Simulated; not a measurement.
Single-point calculation, with input and output: Al3H2N3O (part 1 of 2)

System: Al3H2N3O (slab, 36 atoms in the cell).
Method: DFT PBE+D3(BJ), scalar-relativistic, plane waves, PAW, no spin polarisation.

The structure derives from an entry of the Crystallography Open Database. It belongs to a series of runs on one base structure; here: the slab at its places in the relaxed adsorbed structure. Figures and captions count atoms from 1; the log counts them from 0 in places.

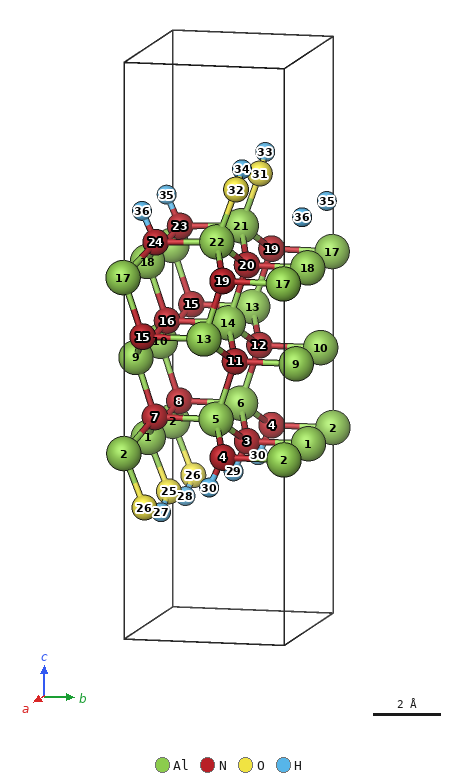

*The structure as given in the input (ball-and-stick view of the cell of the calculation, with the vacuum cut short, seen slightly off an axis; atoms are numbered from 1 in the order of the input).*

### Input
```yaml
crystal:
  lattice:
    - [6.2188310364, 0.0, 0.0]
    - [0.0, 4.9787845675, 0.0]
    - [0.0, 0.0, 28.8571700743]
  atoms:
    - { symbol: Al, position: [0.5, 0.9984424903, 0.3590708493] }
    - { symbol: Al, position: [0.0, 0.9984424903, 0.3590708493] }
    - { symbol: "N", position: [0.5, 0.6165575097, 0.3590708493] }
    - { symbol: "N", position: [0.0, 0.6165575097, 0.3590708493] }
    - { symbol: Al, position: [0.75, 0.4984424903, 0.3901761497] }
    - { symbol: Al, position: [0.25, 0.4984424903, 0.3901761497] }
    - { symbol: "N", position: [0.75, 0.1165575097, 0.3901761497] }
    - { symbol: "N", position: [0.25, 0.1165575097, 0.3901761497] }
    - { symbol: Al, position: [0.75, 0.9984424903, 0.4523867504] }
    - { symbol: Al, position: [0.25, 0.9984424903, 0.4523867504] }
    - { symbol: "N", position: [0.75, 0.6165575097, 0.4523867504] }
    - { symbol: "N", position: [0.25, 0.6165575097, 0.4523867504] }
    - { symbol: Al, position: [-2.27657e-05, 0.4980979966, 0.4839338902] }
    - { symbol: Al, position: [0.4999744627, 0.4979883633, 0.4838482323] }
    - { symbol: "N", position: [7.692e-05, 0.1161958255, 0.4838450705] }
    - { symbol: "N", position: [0.5000388597, 0.1162185585, 0.483789308] }
    - { symbol: Al, position: [3.54313e-05, 0.9940318511, 0.5456213809] }
    - { symbol: Al, position: [0.5000376925, 0.9939131947, 0.5455348327] }
    - { symbol: "N", position: [-9.11463e-05, 0.6154113546, 0.5461802841] }
    - { symbol: "N", position: [0.4998061689, 0.6154190868, 0.5459763791] }
    - { symbol: Al, position: [0.2506020356, 0.502808134, 0.5783160157] }
    - { symbol: Al, position: [0.7499314671, 0.5027957584, 0.5783613438] }
    - { symbol: "N", position: [0.2500089881, 0.1212313931, 0.5754682972] }
    - { symbol: "N", position: [0.7498481284, 0.1213193102, 0.5754356779] }
    - { symbol: O, position: [0.4855865874, 0.1229993804, 0.3021831937] }
    - { symbol: O, position: [-0.014433481, 0.1229346045, 0.3021789433] }
    - { symbol: H, position: [0.6189491234, 0.114593921, 0.2846206512] }
    - { symbol: H, position: [0.1189285764, 0.114565736, 0.2846161257] }
    - { symbol: H, position: [0.4976452756, 0.5304316684, 0.3265326985] }
    - { symbol: H, position: [-0.0023541913, 0.5305088793, 0.3265282863] }
    - { symbol: O, position: [0.2687438665, 0.6247205576, 0.6351140412] }
    - { symbol: O, position: [0.7619901337, 0.6263653428, 0.6350908907] }
    - { symbol: H, position: [0.1378906995, 0.6183904619, 0.6534816098] }
    - { symbol: H, position: [0.626350629, 0.6221890294, 0.651925216] }
    - { symbol: H, position: [0.2523041142, 0.0377213852, 0.608236807] }
    - { symbol: H, position: [0.7513048792, 0.0359082356, 0.6080734564] }
basis:
  ecutwfc: 420
kpoints:
  mp_grid: { grid: [3, 3, 1] }
hamiltonian:
  xc: pbe
  dispersion: d3bj
scf:
  occupations: { method: gaussian, width: 0.05 }
output:
  forces: true
  eigenvalues: true
  write_density: true
  volumetric_format: npy
efield:
  axis: 3
  dipole_correction: true
  ramp_width: 0.04
```

Run on 4 threads of AMD EPYC (Zen 3), 32 GiB of memory available, shared host.

Run as:
```bash
dft run input.yaml --threads 4 --pin off --max-ram 10240MiB --backend cpu --events-out ev --progress --plain --runs-dir out
```

### What the program printed
```
Engine: dft, x86_64-unknown-linux-gnu
Pseudopotentials: kind: paw
Pseudopotential: Al, paw, valence charge 3, recommended cutoff 420 eV (normal), Al.paw
Pseudopotential: N, paw, valence charge 5, recommended cutoff 420 eV (normal), N.paw
Pseudopotential: O, paw, valence charge 6, recommended cutoff 420 eV (normal), O.paw
Pseudopotential: H, paw, valence charge 1, recommended cutoff 420 eV (normal), H.paw
Functional definition: PBE
  parameter kappa = 0.804
  parameter beta = 0.06672455060314922
  exchange = pbe_x(kappa = kappa, mu = beta*pi^2/3)
  correlation = pbe_c(beta = beta)
Crystal: 36 atoms, lattice volume = 893.482 Å³
Basis set: ecut = 420 eV, 17525 PW (Γ), exchange–correlation on 90×72×400 points (8 copies of the dense FFT grid, shifted against one another)
Bands: 100, of which v1, the nominal top of the filled ones, is band 64 counted from 1 (63 counted from 0)
Symmetry: 1 space group operations
Space group: P1 (ITA 1), of the structure as read, at distance tolerance 9.6e-5 Å
k-points: 5 of 9 (time reversal used)
Non-local potential: Al, projectors of the file, l = 0: 2, l = 1: 2, l = 2: 1
Non-local potential: N, projectors of the file, l = 0: 2, l = 1: 2, l = 2: 1
Non-local potential: O, projectors of the file, l = 0: 2, l = 1: 2, l = 2: 1
Non-local potential: H, projectors of the file, l = 0: 2, l = 1: 1
PAW form: soft (Blöchl's): semilocal exchange-correlation on the pseudo side does not see the compensation charge
PAW one-centre angular grid: Al, 110 points (default); XC on 64 Gauss nodes
PAW one-centre angular grid: N, 110 points (default); XC on 64 Gauss nodes
PAW one-centre angular grid: O, 110 points (default); XC on 64 Gauss nodes
PAW one-centre angular grid: H, 110 points (default); XC on 64 Gauss nodes
Initial density: superposition of atomic densities (neutral atoms: chi_scale 0, normalization atom), corrected by the library's trained network
Initial wavefunctions: pseudopotential atomic-orbital guess
Functional: x = pbe(κ = 0.804, μ = 0.2195149727645171), c = pbe(β = 0.06672455060314922)
SCF iter   1: F=—  HF=-13496.459636 eV  |F-HF|=—  |Δ(HF+E_count)|=         —  Δρ=2.21e-3  dr2=2.52e-1  ethr=1.77e-3  p=0.021 e·Å  D=4.18e-3 V/Å  ΔV_dip=-0.12 eV  dr2_dipole=4.30e-4  V_vac-E_F(+/−)=3.87/3.99 eV  ⟨swp⟩=8.4  Hψ=2733  notcnv=0  defer=61
efield: sawtooth ramp at fractional position 0.9490 (placed from the atoms, in the widest stretch of the axis that holds none; the zero of the levels goes with the place), width 0.0400; the density the first Hamiltonian is built on has a dipole p = 0.021 e·Å; the dipole correction subtracts the counter field D = 4.18e-3 V/Å, which shifts the + side's vacuum level by -0.12 eV against the − side's; the planar-averaged density in the ramp window peaks in size at 5.4e-6 e/Å³
preconditioner: auto → Resta (q_TF=auto, 1.974 Å⁻¹)  ε∞=2.1  [insulator: Δε(μ)=4.309 eV  Ē_g=13.503 eV  σ=0.050 eV  W_gap=1.00  n_scr=118 (ndim 8)  ℏωp=14.1 eV  f_vac=0.597  D(μ)=0.00/eV (n_scr^D=0)  ε∞_Penn≈2.1  vacuum switching on, ρ_ref=1.3e-2 e/Å³]
SCF iter   2: F=—  HF=-13496.399129 eV  |F-HF|=—  |Δ(HF+E_count)|=   6.05e-2  Δρ=1.65e-3  dr2=1.74e-2  ethr=1.97e-4  p=0.038 e·Å  D=7.64e-3 V/Å  ΔV_dip=-0.22 eV  dr2_dipole=4.35e-7  V_vac-E_F(+/−)=4.25/4.47 eV  ⟨swp⟩=3.6  Hψ=853  notcnv=0  defer=140
SCF iter   3: F=—  HF=-13496.397018 eV  |F-HF|=—  |Δ(HF+E_count)|=   2.11e-3  Δρ=6.02e-4  dr2=3.58e-3  ethr=1.36e-5  p=0.039 e·Å  D=7.86e-3 V/Å  ΔV_dip=-0.23 eV  dr2_dipole=2.47e-6  V_vac-E_F(+/−)=4.32/4.55 eV  ⟨swp⟩=2.0  Hψ=713  notcnv=0  defer=140
SCF iter   4: F=—  HF=-13496.397001 eV  |F-HF|=—  |Δ(HF+E_count)|=   1.65e-5  Δρ=3.54e-4  dr2=1.06e-3  ethr=2.79e-6  p=0.040 e·Å  D=8.12e-3 V/Å  ΔV_dip=-0.23 eV  dr2_dipole=8.19e-7  V_vac-E_F(+/−)=4.36/4.60 eV  ⟨swp⟩=2.0  Hψ=627  notcnv=0  defer=140
SCF iter   5: F=—  HF=-13496.397018 eV  |F-HF|=—  |Δ(HF+E_count)|=   1.71e-5  Δρ=9.98e-5  dr2=8.57e-5  ethr=8.27e-7  p=0.041 e·Å  D=8.38e-3 V/Å  ΔV_dip=-0.24 eV  dr2_dipole=3.86e-9  V_vac-E_F(+/−)=4.40/4.64 eV  ⟨swp⟩=2.0  Hψ=703  notcnv=0  defer=140
SCF iter   6: F=—  HF=-13496.395841 eV  |F-HF|=—  |Δ(HF+E_count)|=   1.18e-3  Δρ=2.43e-5  dr2=3.70e-6  ethr=6.69e-8  p=0.042 e·Å  D=8.42e-3 V/Å  ΔV_dip=-0.24 eV  dr2_dipole=2.57e-11  V_vac-E_F(+/−)=4.41/4.65 eV  ⟨swp⟩=2.0  Hψ=752  notcnv=0  defer=140
SCF iter   7: F=—  HF=-13496.395843 eV  |F-HF|=—  |Δ(HF+E_count)|=   2.02e-6  Δρ=6.52e-6  dr2=2.23e-7  ethr=2.89e-9  p=0.042 e·Å  D=8.43e-3 V/Å  ΔV_dip=-0.24 eV  dr2_dipole=3.26e-10  V_vac-E_F(+/−)=4.41/4.65 eV  ⟨swp⟩=2.6  Hψ=772  notcnv=0  defer=140
SCF iter   8: F=-13496.395843 eV  HF=-13496.395843 eV  |F-HF|=2.67e-8  |Δ(HF+E_count)|=   5.28e-7  Δρ=2.54e-6  dr2=4.51e-8  ethr=7.81e-11  p=0.042 e·Å  D=8.43e-3 V/Å  ΔV_dip=-0.24 eV  dr2_dipole=2.84e-10  V_vac-E_F(+/−)=4.41/4.65 eV  ⟨swp⟩=23.8  Hψ=3773  notcnv=0
SCF 1 converged in 8 iterations: F = -13496.395843 eV  dr2 = 4.51e-8
  greatest PAW one-centre occupation: 0.862 electrons in one spin orbital (limit 2), on the O atom at site 31 (counted from 0), in its partial waves of l = 0
SCF converged after 8 iterations
Free energy (F): -13496.395843 eV
Harris-Foulkes:  -13496.395843 eV  (|F-HF|=2.67e-8)
Internal energy: -13496.395843 eV  (E = F + TS)
E sigma→0 (E₀):  -13496.395843 eV
Fermi energy:    -0.076353 eV
Dipole field:    D = 0.008421 V/Å  (p = 0.041579 e·Å, saw-weighted, corrected)
Work function:   Φ+ = 4.4114 eV   Φ− = 4.6544 eV
Levels:          The Fermi level and band energies are counted from a zero that moves with the ramp; work functions are not
--- Per-component energies (eV) ---
  E_band       = -1012.859439
  E_kinetic    = 2727.705389
  E_local      = -95515.148451  (includes V_loc(G=0)·N_el)
  E_nonlocal   = 872.185257
  E_hartree    = 46546.956851
  E_xc         = -1585.975728
  E_vxc        = -1760.334740  (∫ρ·V_xc dr)
  E_paw        = -7781.927802  (= ΣΔE_a)
  E_vpaw       = -431.209134  (= ΣTr[D̂ρ^β])
  E_aug_tail   = 0.001400  (compensation charges beyond the density's cutoff)
  E_efield     = 0.000175  (sawtooth field / dipole correction)
  E_vefield    = 0.029601  (∫n·V_field dr)
  E_ewald      = 41245.593696
  E_disp       = -5.786631  (pairwise vdW)
  E_smearing   = -0.000000  (= −TS)
  E_closure    = 0.000000  (closes the sum)
  Σ components = -13496.395843   (vs F -13496.395843, Δ=0.00e0)
```

The PBE+D3(BJ) single point behind this (36 atoms in its input) took 19 s (wall time) on 4 threads of AMD EPYC 7R43 (Zen 3). The machine was shared, so the time is rough. The program was a development build.
